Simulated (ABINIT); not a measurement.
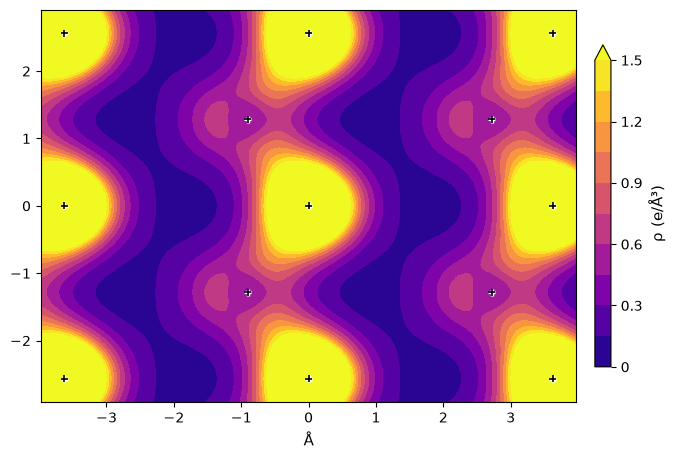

The valence pseudo-density on a plane through atoms (crosses mark nuclei in the plane).

Computed with Kohn-Sham DFT of a periodic cell, PBEsol, JTH PAW PBE v2.0 (ABINIT 10.8.3).

Candidates:
A. Mo, a = 3.17 Å, b = 3.17 Å, c = 3.17 Å, α = 90.00°, β = 90.00°, γ = 90.00°. Space group Im-3m; a cell that goes back to a database of computed crystals (as listed there, or changed since), not necessarily the ambient phase; computed pressure about −11 GPa in this cell.
B. BN, a = 3.63 Å, b = 3.63 Å, c = 3.63 Å, α = 90.00°, β = 90.00°, γ = 90.00°. Space group F-43m; a cell that goes back to a database of computed crystals (as listed there, or changed since), not necessarily the ambient phase; computed pressure about −6 GPa in this cell.
C. MnSe, a = 5.47 Å, b = 5.47 Å, c = 5.47 Å, α = 90.00°, β = 90.00°, γ = 90.00°. Space group Fm-3m; a cell that goes back to a database of computed crystals (as listed there, or changed since), not necessarily the ambient phase; computed pressure about −6 GPa in this cell; spin-polarised.

### Which candidate gave the map?

Candidate B: BN on the (101) plane of the conventional cell, which holds N and B. B–N (1.57 Å): the density is about 1.4 e/Å³ at the midpoint.

Wall time of the runs: PBEsol band structure (2 atoms), 22 s; PBEsol single point (2 runs), 6.3 to 41 s each. They ran on one thread of Arm Neoverse N1 or Arm Neoverse V1. Launch command: `abinit run.abi > log 2>&1`. Each time covers all that its run computed. The hosts were shared, so the times are rough.
